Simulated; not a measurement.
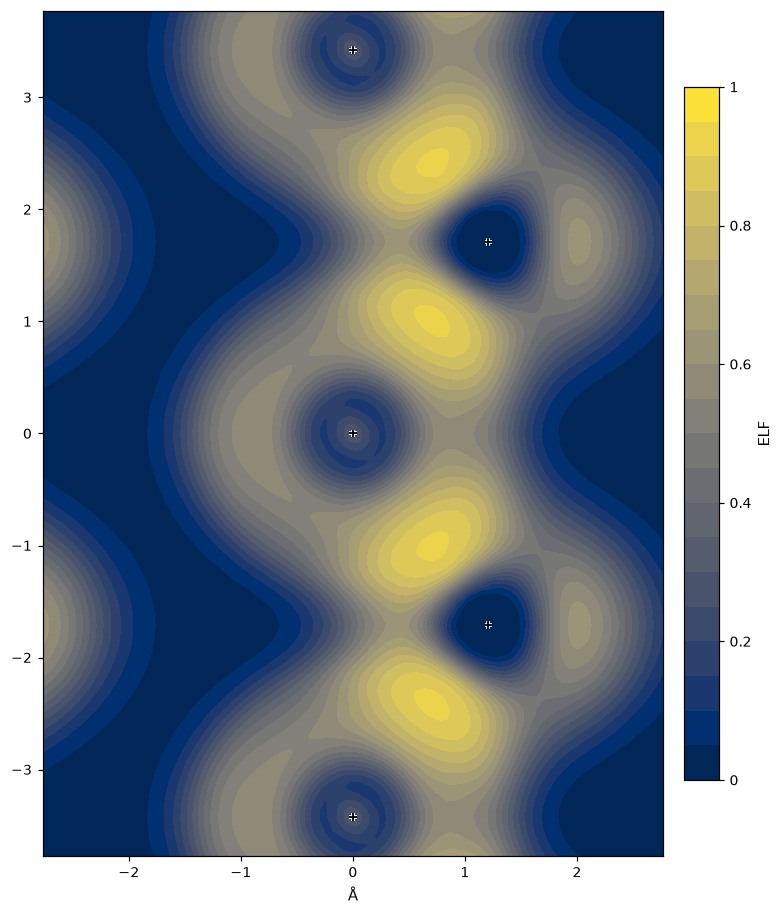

The ELF on a plane through atoms (crosses mark nuclei in the plane).

These are results of Kohn-Sham DFT of a periodic cell, r2SCAN, built-in PAW, not measurements.

Candidates:
A. AlAs, a = 5.77 Å, b = 5.77 Å, c = 5.77 Å, α = 90.00°, β = 90.00°, γ = 90.00°. Space group F-43m; computed pressure about −3 GPa in this cell.
B. BAs, a = 4.84 Å, b = 4.84 Å, c = 4.84 Å, α = 90.00°, β = 90.00°, γ = 90.00°. Space group F-43m; computed pressure about −5 GPa in this cell.
C. TaC, a = 4.42 Å, b = 4.42 Å, c = 4.42 Å, α = 90.00°, β = 90.00°, γ = 90.00°. Space group Fm-3m; computed pressure about 11 GPa in this cell.

**Which candidate gave the map?**

Candidate B: BAs on the (011) plane of the conventional cell, which holds As and B. B–As (2.10 Å): the ELF peaks at about 0.90 between the atoms: a shared electron pair.

Cost: 3 timed runs behind this (r2SCAN single point; inputs of 2 atoms) took 2 to 4.8 s of wall time each, on 1 to 2 threads of AMD EPYC 7R43 (Zen 3) or Intel Xeon at 2.3 GHz. The hosts were shared, and the program was a development build.
